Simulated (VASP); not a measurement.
# Pd (Palladium) (Fm-3m) in VASP: a series of runs, part 2 of 2

VASP 6.6.1. The steps go on from the part before.

**3. Density of states, r2SCAN+D3(BJ)+U (cell strained at random at fixed volume)**

File INCAR:

```
ALGO = Normal
EDIFF = 1E-7
ENCUT = 500
ISIF = 2
ISMEAR = -5
IVDW = 12
LASPH = T
LCHARG = F
LDAU = T
LDAUJ = 0
LDAUL = 2
LDAUPRINT = 1
LDAUTYPE = 2
LDAUU = 7
LMAXMIX = 4
LMIXTAU = T
LORBIT = 11
LREAL = F
LWAVE = F
METAGGA = R2SCAN
NBANDS = 11
NEDOS = 2001
NELM = 60
PREC = Accurate
SIGMA = 0.05
VDW_A1 = 0.49484001
VDW_A2 = 5.73083694
VDW_S6 = 1.0
VDW_S8 = 0.78981345
```

File KPOINTS:

```
k-points
0
Gamma
  12 12 12
```

File POSCAR:

```
Pd
1.0
    0.0174240000      1.9719200000      1.9501110000
    1.9596270000      0.0374070000      1.9301280000
    1.9759120000      1.9682230000      0.0211220000
Pd
1
Cartesian
    0.0451365319      0.0122046343      0.0948315870
```

Potentials or basis: VASP PAW PBE potentials, release 64 (Pd).

The run is started by

```console
$ cat potpaw_PBE.64/Pd/POTCAR > POTCAR
$ mpirun -np 1 vasp_std > vasp.out
```

OUTCAR:

```text
EDIFF = 1E-7
   ENCUT = 500
   ISIF = 2
   ISMEAR = -5
   IVDW = 12
   LASPH = T
   LORBIT = 11
   LREAL = F
   METAGGA = R2SCAN
   NELM = 60
   PREC = Accurate
 IVDW          = 12

 ion  position               nearest neighbor table
   1  0.016  0.033  0.990-

  LATTYP: Found a triclinic cell.
 ALAT       =     4.7797764959
 B/A-ratio  =     0.5802347303
 C/A-ratio  =     1.3930683769
 COS(alpha) =     0.0017808100
[... 641 lines left out ...]
  energy  without entropy=      -20.0350072712  energy(sigma->0) =      -20.03500727

--------------------------------------------------------------------------------------------------------

--------------------------------------------------------------------------------------------------------

 -----------------------------------------------------------------------------
|                                                                             |
|           W    W    AA    RRRRR   N    N  II  N    N   GGGG   !!!           |
|           W    W   A  A   R    R  NN   N  II  NN   N  G    G  !!!           |
|           W    W  A    A  R    R  N N  N  II  N N  N  G       !!!           |
|           W WW W  AAAAAA  RRRRR   N  N N  II  N  N N  G  GGG   !            |
|           WW  WW  A    A  R   R   N   NN  II  N   NN  G    G                |
|           W    W  A    A  R    R  N    N  II  N    N   GGGG   !!!           |
|                                                                             |
|     Tetrahedron method does not include variations of the Fermi             |
|     occupations, so forces and stress will be inaccurate. We suggest        |
|     using a different smearing scheme ISMEAR = 1 or 2 for metals in         |
|     relaxations.                                                            |
|                                                                             |
 -----------------------------------------------------------------------------

 total charge

# of ion       s       p       d       tot
------------------------------------------
    1        0.341   0.260   9.429  10.030

 BZINTS: Fermi energy:    7.133046;   10.000000 electrons
         Band energy: 0.448909E+02;  BLOECHL correction:   -0.030392

=======================================================================

 General timing and accounting informations for this job:
 ========================================================
```

stdout:

```text
POSCAR found type information on POSCAR Pd
 POSCAR found :  1 types and       1 ions
 scaLAPACK will be used
 -----------------------------------------------------------------------------
|                                                                             |
[... 23 lines left out ...]
|     occupations, so forces and stress will be inaccurate. We suggest        |
|     using a different smearing scheme ISMEAR = 1 or 2 for metals in         |
|     relaxations.                                                            |
|                                                                             |
 -----------------------------------------------------------------------------
```

Hardware: 1 thread of Intel Xeon Platinum 8488C (Sapphire Rapids), shared host.

What came out:

```
Free energy                                           : -20.0350 eV
Pressure                                              : -17.6 GPa
Band gap on the k mesh                                : none (metal or under the smearing width)
Valence electrons inside the program's atomic spheres : Pd 10.03
Dispersion energy per atom                            : -0.316 eV
```

Stress tensor (GPa, compression positive):
```
-17.73  -0.90  -0.08
 -0.90 -14.57  -0.72
 -0.08  -0.72 -20.48
```

States per cell in windows of 1 eV (zero at the Fermi level; states under -7 eV left out):
| from (eV) | total | Pd1_d | Pd1_p | Pd1_s |
| --- | --- | --- | --- | --- |
| -7.0 | 0.00 | 0.00 | 0.00 | 0.00 |
| -6.0 | 0.33 | 0.33 | 0.00 | 0.01 |
| -5.0 | 1.96 | 1.86 | 0.04 | 0.09 |
| -4.0 | 1.84 | 1.71 | 0.05 | 0.09 |
| -3.0 | 2.05 | 1.92 | 0.07 | 0.07 |
| -2.0 | 2.15 | 2.01 | 0.07 | 0.05 |
| -1.0 | 1.68 | 1.61 | 0.03 | 0.03 |
| 0.0 | 0.34 | 0.27 | 0.02 | 0.04 |
| 1.0 | 0.14 | 0.05 | 0.03 | 0.04 |
| 2.0 | 0.16 | 0.05 | 0.05 | 0.04 |
| 3.0 | 0.19 | 0.05 | 0.07 | 0.05 |
| 4.0 | 0.22 | 0.05 | 0.09 | 0.04 |
| 5.0 | 0.23 | 0.06 | 0.10 | 0.04 |
| 6.0 | 0.24 | 0.06 | 0.12 | 0.03 |
| 7.0 | 0.21 | 0.06 | 0.11 | 0.02 |

Eigenvalues of the final occupation matrices:
```csv
site,spin,trace,eigenvalues
site 1 d,1,4.75,0.89 0.93 0.98 0.98 0.98
site 1 d,2,4.75,0.89 0.93 0.98 0.98 0.98
```

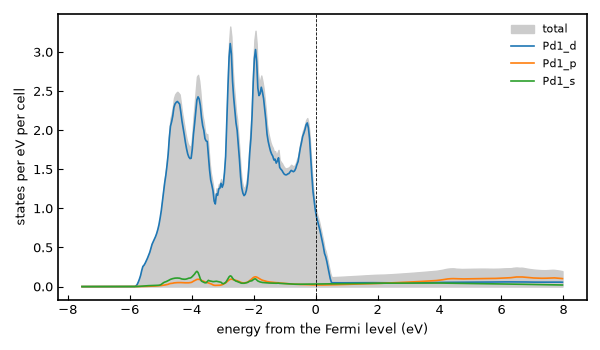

Density of states, up to where the computed bands end.

Caveat: the PAW data sets were made with another functional, which shifts forces and pressure a little; tetrahedron occupations give inexact forces and stress in metals.
